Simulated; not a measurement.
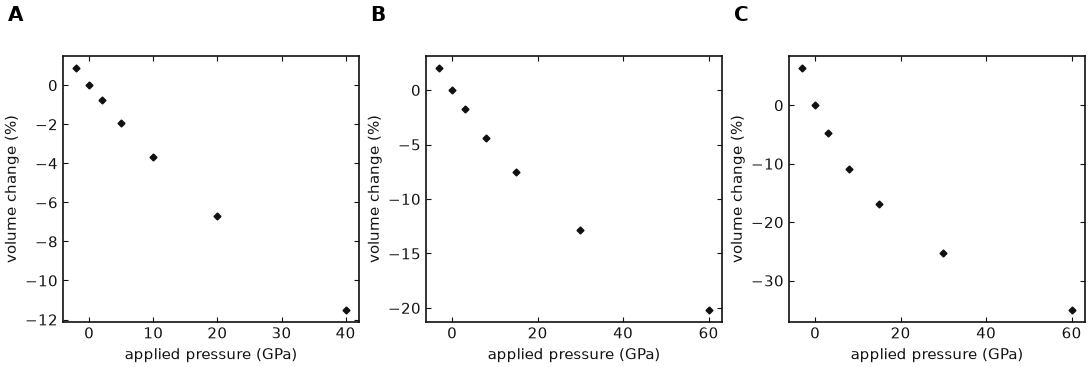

Each panel shows the volume change against applied pressure for one of these solids: AgB₂, P6/mmm (No. 191), 10.3 Å³/atom; HfRh₃, Pm-3m (No. 221), 14.8 Å³/atom; Pb₂O, Pn-3m (No. 224), 26.0 Å³/atom.

How it was computed, with an electronic-structure code: volume, enthalpy and cell of a crystal along a series of hydrostatic pressures at zero temperature, keeping its symmetry; changes are against the given cell; the k mesh follows the cell and the gap; plane waves with PAW datasets, Γ-centred k mesh; energies extrapolated to zero smearing. Level: PBEsol, no spin polarisation.

Q: Which panel belongs to which solid?

A: A is HfRh₃ (volume change from −11.50 % to 0.87 %); B is AgB₂ (volume change from −20.17 % to 2.00 %); C is Pb₂O (volume change from −35.00 % to 6.33 %).

For Pb₂O, limits of the calculation: far from the equilibrium volume.

Cost: 21 timed runs behind this (inputs of 3 to 6 atoms) took 21 to 66 s of wall time each (median 38 s), on one thread of various AMD EPYC and Arm Neoverse processors. The hosts were shared, and the program was a development build.
